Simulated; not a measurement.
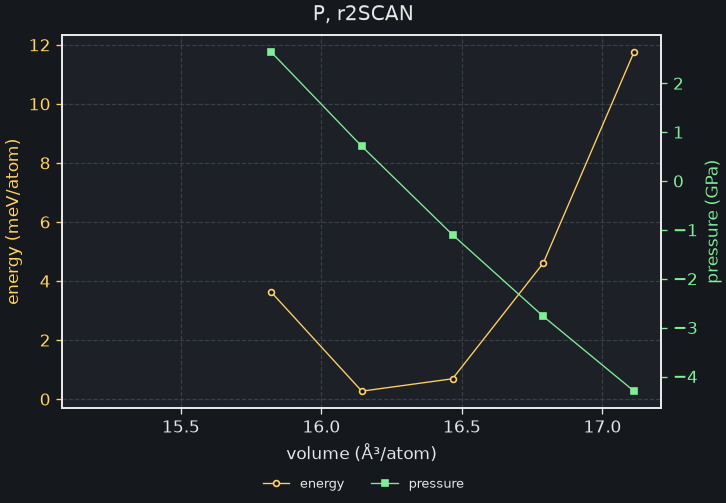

The figure shows the energy and pressure against volume for P, space group R-3m (No. 166).

Structure:
```cif
data_structure
_symmetry_space_group_name_H-M 'P 1'
_symmetry_Int_Tables_number 1
_cell_length_a 3.7102
_cell_length_b 3.7102
_cell_length_c 3.7102
_cell_angle_alpha 55.437
_cell_angle_beta 55.437
_cell_angle_gamma 55.437
_cell_volume 32.29
loop_
_atom_site_label
_atom_site_type_symbol
_atom_site_fract_x
_atom_site_fract_y
_atom_site_fract_z
_atom_site_occupancy
P1 P 0.77292 0.77292 0.77292 1
P2 P 0.22708 0.22708 0.22708 1
```

Computed with an electronic-structure code: plane-wave DFT, no spin polarisation; energies at scaled volumes of the given cell, shape and fractions fixed, counted from the fit's minimum, third-order Birch-Murnaghan fit. Level: r2SCAN.

| setting | value |
| --- | --- |
| k mesh | 9×9×9 |
| occupations | Fermi–Dirac |
| smearing width | 0.05 eV |
| potentials | built-in PAW |
| wave cutoff | 500 eV |
| density cutoff | 2000 eV |

The points at volume 15.18 Å³/atom and 15.50 Å³/atom are left out of the plot. What values does the calculation give there?

| volume (Å³/atom) | energy (meV/atom) | pressure (GPa) |
| --- | --- | --- |
| 15.18 | 22.87 | 7.19 |
| 15.50 | 10.95 | 4.69 |

Caveats: the atomic fractions, and in a volume scan the shape, are frozen while scaling, which makes layered, chain and framework solids too stiff.

A run of the r2SCAN equation of state behind this (2 atoms in its input) needed 20 s on 2 threads of Arm Neoverse V1. The host was shared with other jobs. The program was a development build.
